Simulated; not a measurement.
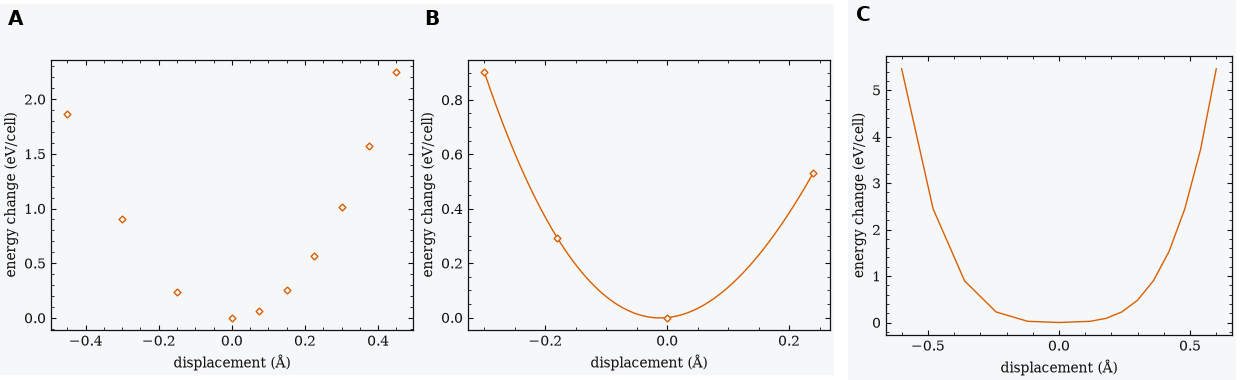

Each panel shows the energy change against displacement for one of these solids: Hf₂N₂O, P2_1/m (No. 11), 12.2 Å³/atom, direction [1.0, 0.0, 0.0], moved atom 6; SrTiO₃, Pm-3m (No. 221), 11.8 Å³/atom, direction [1.0, 0.0, 0.0], moved atom 2; WS₂, P-6m2 (No. 187), 48.4 Å³/atom, direction [0.0, 1.0, 0.0], moved atom 1.

How it was computed, with an electronic-structure code: one atom of a crystal moved along a line, all else fixed, by plane-wave density functional theory with PAW datasets, free energies less that of the undisturbed cell, pressure positive in compression; scalar-relativistic. Level: PBEsol, no spin polarisation.

> Match the panels to the solids.

A is WS₂ (energy change from 0.00 eV/cell to 2.25 eV/cell); B is Hf₂N₂O (energy change from 0.0000 eV/cell to 0.9015 eV/cell); C is SrTiO₃ (energy change from 0.00 eV/cell to 5.46 eV/cell).

For SrTiO₃, limits of the calculation: atoms far too close at some points of the scan.

For WS₂, limits of the calculation: gap closes along the scan on a mesh chosen for the insulator.

Timing: 24 of the runs behind this (PBEsol single point; inputs of 3 to 10 atoms) took 4.3 to 68 s of wall time each (median 14 s), on 1 to 2 threads of various Arm Neoverse and Intel Xeon processors. The hosts were shared with other jobs. The program was a development build.
